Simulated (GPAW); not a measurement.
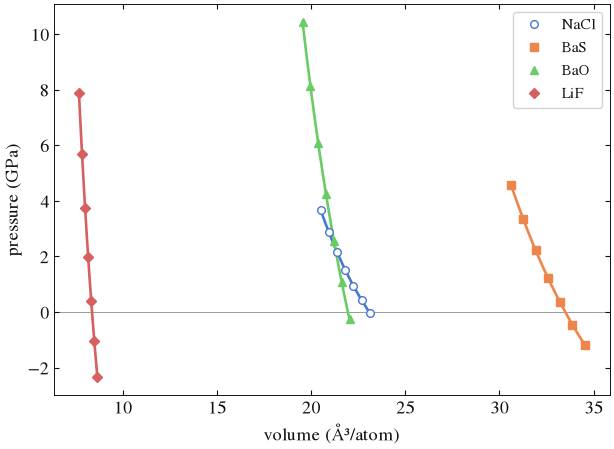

The picture above shows the pressure against volume, with one curve for each compound, for BaO, BaS, LiF and NaCl (all in space group Fm-3m (No. 225)).

How it was computed, with GPAW 26.7.0: PAW DFT in plane waves, on a grid or in atomic orbitals, no spin polarisation; energies at scaled volumes of the given cell, shape and fractions fixed, counted from the fit's minimum, third-order Birch-Murnaghan fit. Level: PBE.

- occupations: Fermi–Dirac
- smearing width: 0.05 eV
- potentials: GPAW PAW data sets (gpaw data 1.2.1)

Settings that differ: NaCl: wave cutoff 800 eV, k mesh 8×8×8; BaS: wave cutoff 600 eV, k mesh 7×7×7; BaO: wave cutoff 800 eV, k mesh 8×8×8; LiF: wave cutoff 800 eV, k mesh 11×11×11.

**Order the curves by fitted equilibrium volume, smallest first.**

LiF 8.581, BaO 21.980, NaCl 23.102, BaS 33.522 Å³/atom.

**Order the curves by fitted bulk modulus, smallest first.**

NaCl 23.4, BaS 41.5, BaO 68.5, LiF 71.3 GPa.

Note: the fit and the printed pressures may not fully agree, or the minimum may lie near the end of the range (NaCl, BaO, LiF).

The computed values:

NaCl:
```json
{"volume (Å³/atom)": "20.50", "pressure (GPa)": "3.68"}
{"volume (Å³/atom)": "20.94", "pressure (GPa)": "2.88"}
{"volume (Å³/atom)": "21.38", "pressure (GPa)": "2.16"}
{"volume (Å³/atom)": "21.81", "pressure (GPa)": "1.52"}
{"volume (Å³/atom)": "22.25", "pressure (GPa)": "0.94"}
{"volume (Å³/atom)": "22.69", "pressure (GPa)": "0.43"}
{"volume (Å³/atom)": "23.12", "pressure (GPa)": "-0.04"}
```

BaS:
```json
{"volume (Å³/atom)": "30.62", "pressure (GPa)": "4.56"}
{"volume (Å³/atom)": "31.27", "pressure (GPa)": "3.33"}
{"volume (Å³/atom)": "31.92", "pressure (GPa)": "2.22"}
{"volume (Å³/atom)": "32.58", "pressure (GPa)": "1.23"}
{"volume (Å³/atom)": "33.23", "pressure (GPa)": "0.34"}
{"volume (Å³/atom)": "33.88", "pressure (GPa)": "-0.46"}
{"volume (Å³/atom)": "34.53", "pressure (GPa)": "-1.18"}
```

BaO:
```json
{"volume (Å³/atom)": "19.55", "pressure (GPa)": "10.44"}
{"volume (Å³/atom)": "19.96", "pressure (GPa)": "8.14"}
{"volume (Å³/atom)": "20.38", "pressure (GPa)": "6.08"}
{"volume (Å³/atom)": "20.80", "pressure (GPa)": "4.23"}
{"volume (Å³/atom)": "21.21", "pressure (GPa)": "2.57"}
{"volume (Å³/atom)": "21.63", "pressure (GPa)": "1.07"}
{"volume (Å³/atom)": "22.04", "pressure (GPa)": "-0.27"}
```

LiF:
```json
{"volume (Å³/atom)": "7.6790", "pressure (GPa)": "7.87"}
{"volume (Å³/atom)": "7.8424", "pressure (GPa)": "5.70"}
{"volume (Å³/atom)": "8.0058", "pressure (GPa)": "3.74"}
{"volume (Å³/atom)": "8.1692", "pressure (GPa)": "1.97"}
{"volume (Å³/atom)": "8.3326", "pressure (GPa)": "0.38"}
{"volume (Å³/atom)": "8.4959", "pressure (GPa)": "-1.06"}
{"volume (Å³/atom)": "8.6593", "pressure (GPa)": "-2.35"}
```

Time and hardware: 4 timed runs behind this (PBE equation of state; inputs of 2 atoms) took 55 s to 2.6 min of wall time each, on one thread of various Arm Neoverse and Intel Xeon processors. The hosts were shared with other jobs, which can slow a run.
